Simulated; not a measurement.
NbB2

```xyz
3
Lattice="3.1082 0.0000 0.0000 -1.5541 2.6918 0.0000 0.0000 0.0000 3.3285" Properties=species:S:1:pos:R:3 pbc="T T T"
Nb    0.0000    0.0000    0.0000
B     0.0000    1.7945    1.6643
B     1.5541    0.8973    1.6643
```

Space group P6/mmm; computed without spin polarisation.

All numbers below come from DFT PBE, scalar-relativistic, plane waves, PAW.

**What will maps of the valence pseudo-density and electron localisation function show?**

B–B (1.79 Å): ρ is about 0.75 e/Å³ halfway; the ELF peaks at about 0.85 between the atoms.
Nb–B (2.45 Å): ρ is about 0.38 e/Å³ halfway; the ELF peaks at about 0.60 in the valence shell of B, 0.8 Å from its nucleus, and is about 0.20 at the midpoint; no shared electron pair shows on this line.
Bader's partition of the density gives Nb +1.33 and B −0.67 e.

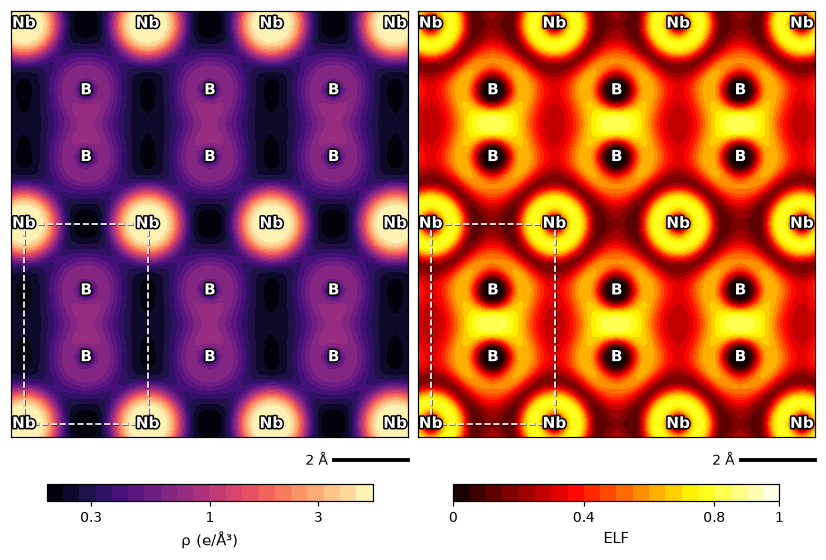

Computed valence pseudo-density and electron localisation function on the (110) plane of the conventional cell, in this order. 

Time and hardware: the PBE single point behind this (3 atoms in its input) took 25 s of wall time on one thread of Intel Xeon 6975P-C (Granite Rapids). Command: `dft run input.yaml --threads 1 --pin off --max-ram 2560MiB --backend cpu --events-out ev --progress --plain --runs-dir out`. The host was shared, and the program was a development build.
